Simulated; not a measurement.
**MoW₁₃S₂₈ (cell with a defect): density, localisation and related maps**

The calculation's input:

```
crystal:
  lattice:
    - [-7.9694379221, 2.7606942778, 0.0]
    - [1.5938875844, -8.2820828333, 0.0]
    - [0.0, 0.0, 14.8712780525]
  atoms:
    - { symbol: Mo, position: [0.5238095238, 0.619047619, 0.25], spin: 2.0 }
    - { symbol: W, position: [0.6666666667, 0.3333333333, 0.25] }
    - { symbol: W, position: [0.8095238095, 0.0476190476, 0.25] }
    - { symbol: W, position: [0.0952380952, 0.4761904762, 0.25] }
    - { symbol: W, position: [0.2380952381, 0.1904761905, 0.25] }
    - { symbol: W, position: [0.380952381, 0.9047619048, 0.25] }
    - { symbol: W, position: [0.9523809524, 0.7619047619, 0.25] }
    - { symbol: W, position: [0.3333333333, 0.6666666667, 0.75] }
    - { symbol: W, position: [0.4761904762, 0.380952381, 0.75] }
    - { symbol: W, position: [0.619047619, 0.0952380952, 0.75] }
    - { symbol: W, position: [0.9047619048, 0.5238095238, 0.75] }
    - { symbol: W, position: [0.0476190476, 0.2380952381, 0.75] }
    - { symbol: W, position: [0.1904761905, 0.9523809524, 0.75] }
    - { symbol: W, position: [0.7619047619, 0.8095238095, 0.75] }
    - { symbol: S, position: [0.5238095238, 0.619047619, 0.6443541037] }
    - { symbol: S, position: [0.6666666667, 0.3333333333, 0.6443541037] }
    - { symbol: S, position: [0.8095238095, 0.0476190476, 0.6443541037] }
    - { symbol: S, position: [0.0952380952, 0.4761904762, 0.6443541037] }
    - { symbol: S, position: [0.2380952381, 0.1904761905, 0.6443541037] }
    - { symbol: S, position: [0.380952381, 0.9047619048, 0.6443541037] }
    - { symbol: S, position: [0.9523809524, 0.7619047619, 0.6443541037] }
    - { symbol: S, position: [0.3333333333, 0.6666666667, 0.1443541037] }
    - { symbol: S, position: [0.4761904762, 0.380952381, 0.1443541037] }
    - { symbol: S, position: [0.619047619, 0.0952380952, 0.1443541037] }
    - { symbol: S, position: [0.9047619048, 0.5238095238, 0.1443541037] }
    - { symbol: S, position: [0.0476190476, 0.2380952381, 0.1443541037] }
    - { symbol: S, position: [0.1904761905, 0.9523809524, 0.1443541037] }
    - { symbol: S, position: [0.7619047619, 0.8095238095, 0.1443541037] }
    - { symbol: S, position: [0.5238095238, 0.619047619, 0.8556458963] }
    - { symbol: S, position: [0.6666666667, 0.3333333333, 0.8556458963] }
    - { symbol: S, position: [0.8095238095, 0.0476190476, 0.8556458963] }
    - { symbol: S, position: [0.0952380952, 0.4761904762, 0.8556458963] }
    - { symbol: S, position: [0.2380952381, 0.1904761905, 0.8556458963] }
    - { symbol: S, position: [0.380952381, 0.9047619048, 0.8556458963] }
    - { symbol: S, position: [0.9523809524, 0.7619047619, 0.8556458963] }
    - { symbol: S, position: [0.3333333333, 0.6666666667, 0.3556458963] }
    - { symbol: S, position: [0.4761904762, 0.380952381, 0.3556458963] }
    - { symbol: S, position: [0.619047619, 0.0952380952, 0.3556458963] }
    - { symbol: S, position: [0.9047619048, 0.5238095238, 0.3556458963] }
    - { symbol: S, position: [0.0476190476, 0.2380952381, 0.3556458963] }
    - { symbol: S, position: [0.1904761905, 0.9523809524, 0.3556458963] }
    - { symbol: S, position: [0.7619047619, 0.8095238095, 0.3556458963] }
  host:
    lattice:
      - [3.1877751688, 0.0, 0.0]
      - [-1.5938875844, 2.7606942778, 0.0]
      - [0.0, 0.0, 14.8712780525]
    atoms:
      - { symbol: W, position: [0.3333333333, 0.6666666667, 0.25] }
      - { symbol: W, position: [0.6666666667, 0.3333333333, 0.75] }
      - { symbol: S, position: [0.3333333333, 0.6666666667, 0.6443541037] }
      - { symbol: S, position: [0.6666666667, 0.3333333333, 0.1443541037] }
      - { symbol: S, position: [0.3333333333, 0.6666666667, 0.8556458963] }
      - { symbol: S, position: [0.6666666667, 0.3333333333, 0.3556458963] }
basis:
  ecutwfc: 420
  xc_grid: 2
kpoints:
  mp_grid: { grid: [2, 2, 2], shift: [0.0, 0.0, 0.0] }
hamiltonian:
  xc: pbe
scf:
  occupations: { method: gaussian, width: 0.01 }
output:
  forces: true
  stress: false
  eigenvalues: true
  populations: true
  charged_corrections:
    defect_position: [0.52380952, 0.61904762, 0.25]
    epsilon: [[11.6517, 0.0, 0.0], [0.0, 11.6517, 0.0], [0.0, 0.0, 3.2466]]
  write_density: true
  write_potential: true
  elf: true
  volumetric_format: npy
magnetization:
  spin_polarized: true
relax:
  adjacent_minimum: "off"
  f_tol: 0.025
  max_steps: 45
```

Run with:

```sh
dft run input.yaml --threads 4 --pin off --max-ram 6144MiB --backend cpu --events-out ev --progress --plain --runs-dir out
```

The fields are those of the relaxed geometry.

The program warned that a starting moment wasn't kept; spin-polarised, but the moments vanished.

Level of theory: DFT PBE, scalar-relativistic, plane waves, PAW.

Core electrons are frozen (PAW), and the valence fields are smoothed inside the atomic spheres.

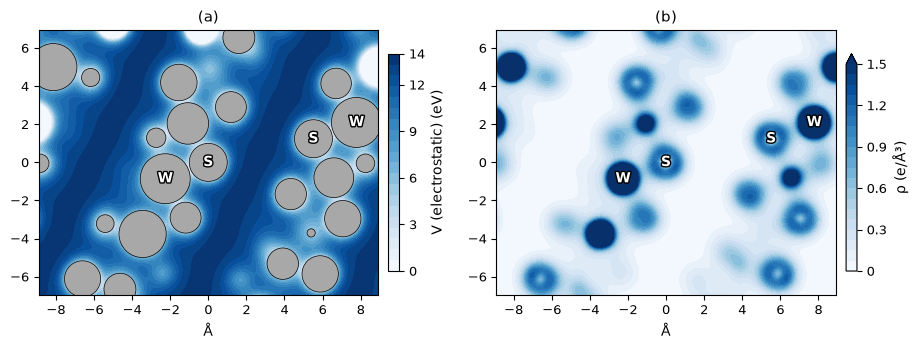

Figure 1. (a) electrostatic potential (local pseudopotential plus Hartree) felt by an electron; (b) valence pseudo-density on the (111) plane of the calculation cell. Grey discs cover the atomic cores in the potential map.

**Describe what can be read from this map.**

The section cuts through W and S sites. Atoms just off the plane (Mo, 0.7 Å away, W, 0.4 Å away and S, 0.3 Å away) can leave unmarked features too. W–S (2.42 Å): the density is about 0.62 e/Å³ at the midpoint. Between the atoms the lowest density in this plane is 0.003 e/Å³. Outside the cores the potential energy rises away from the atoms and is highest about 2.2 Å from the nearest atoms; its zero is arbitrary.

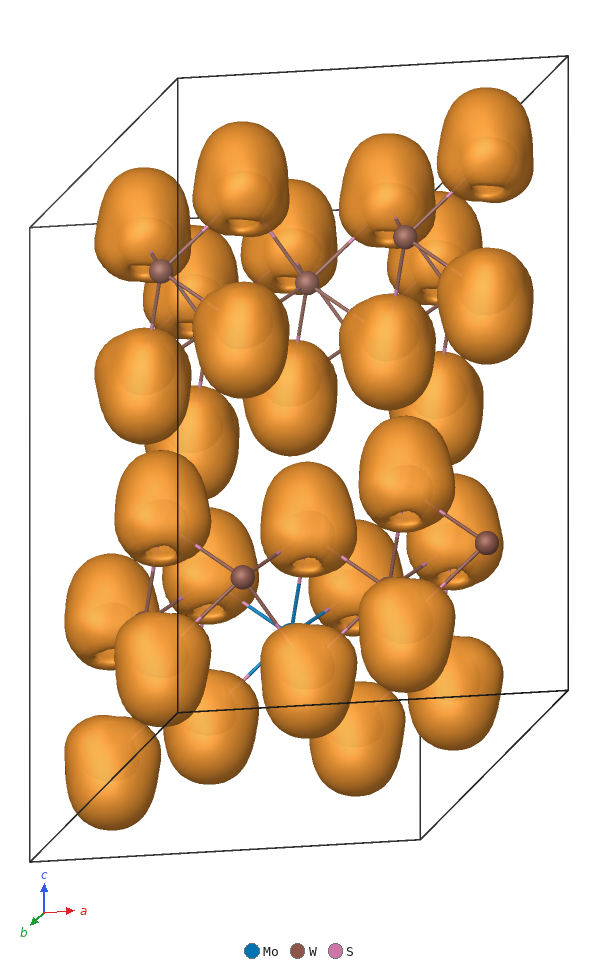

Figure 2. Isosurface of the electron localisation function at 0.75 (orange), seen at an oblique angle. Only the valence region is drawn (cores and ρ < 0.01 e/Å³ removed). Sticks mark near contacts.

**Where are the electrons localised?**

At this value the surface marks out 28 regions wrapped around S (the valence shell of each), counted in one cell of 42 atoms. Regions shared between cells count once. Along the contacts the grid gives the following. W–S (2.41 Å): the ELF peaks at about 0.85 in the valence shell of S, 0.8 Å from its nucleus, and is about 0.50 at the midpoint. Mo–S (2.42 Å): the ELF peaks at about 0.85 in the valence shell of S, 0.8 Å from its nucleus, and is about 0.45 at the midpoint.

**Does the calculation give a band gap?**

It is gapped, with a Kohn–Sham gap of 1.8 eV at the computed k-points (the band edges may lie off the mesh, which would make the gap smaller).

Cost: the PBE relaxation behind this (42 atoms in its input) needed 3.3 min (wall time) on 4 threads of Arm Neoverse V1, with a peak memory of 4.2 GiB. The machine was shared, so the time is rough. The program was a development build.
